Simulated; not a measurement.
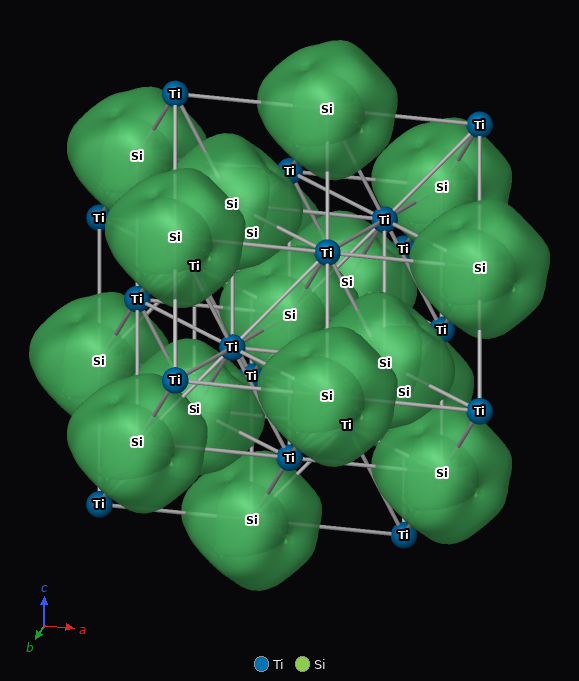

The picture shows: TiSi. Isosurface of the ELF at 0.55 (green), seen at an oblique angle. Core shells and regions of very low density are left out. Sticks mark near contacts.

Space group Fd-3m; computed without spin polarisation.

Level of theory: DFT r2SCAN, scalar-relativistic, plane waves, PAW.

In a PAW calculation such maps are meaningful between the atoms, not at the nuclei.

**Describe the localisation domains.**

The surface consists of eight regions wrapped around Si (the valence shell of each), counted in one cell of 16 atoms. Any copies at cell faces, edges or corners count once.

Values along some short contacts:
Ti–Si (2.65 Å): the ELF peaks at about 0.75 in the valence shell of Si, 1.0 Å from its nucleus, and is about 0.50 at the midpoint. Ti–Ti (2.65 Å): the ELF is about 0.15 at the midpoint (no localised pair shows between them).

**Metal or insulator at this level of theory?**

It is gapless in this calculation (a metal or semimetal).

The r2SCAN cell relaxation behind this (4 atoms in its input) took 2 min (wall time) on one thread of Intel Xeon at 2.5 GHz (Skylake/Cascade Lake), with a peak memory of 0.65 GiB. The host was shared, so the time is rough. The program was a development build.
